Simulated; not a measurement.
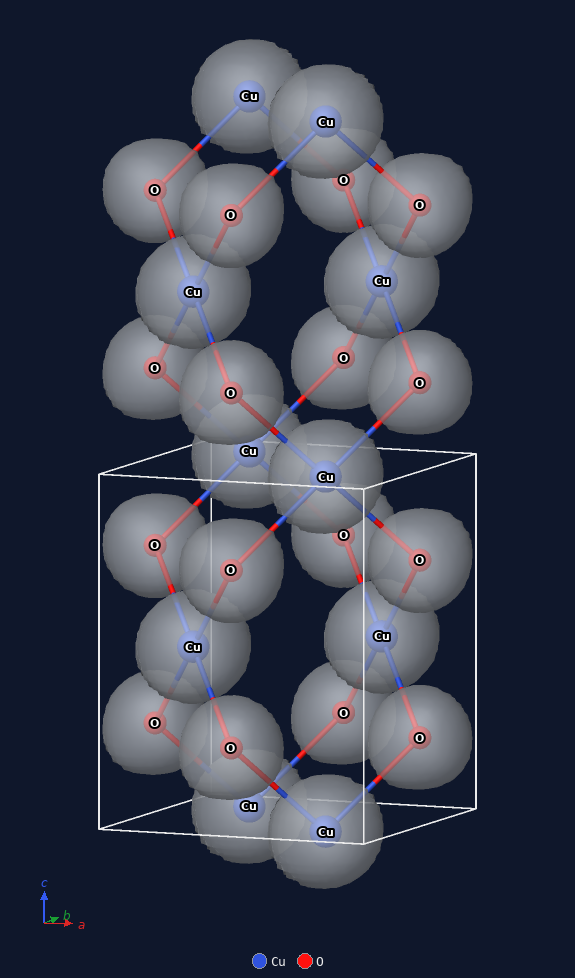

Figure. CuO. Isosurface of the valence pseudo-density at 1 e/Å³ (grey), seen slightly off an axis. Sticks mark near contacts.

Space group Cccm (the symbol depends on the tolerance); computed without spin polarisation.

Method: DFT PBEsol, scalar-relativistic, plane waves, PAW.

In a PAW calculation such maps are meaningful between the atoms, not at the nuclei.

Q: Which contacts does the surface bridge?

A: At this value the density breaks into separate islands; it holds about 80 % of the electrons treated as valence (semicore included). It bridges none of the near contacts. It is pinched off along the sampled Cu–O (1.93 Å) contacts. On the grid the lowest density along these lines, outside the cores, is 0.69 e/Å³ (Cu–O, 1.93 Å).

Q: Does the calculation make it a metal, or give it a gap?

A: It has no gap at the Fermi level in this calculation; for some compounds with open d or f shells that is a failure of the functional, or of the magnetic order tried, and not a property.

Timing: the PBEsol single point behind this (4 atoms in its input) took 27 s on 4 threads of Intel Xeon at 2.5 GHz (Skylake/Cascade Lake), with a peak memory of 0.8 GiB. The host was shared, so the time is rough. The program was a development build.
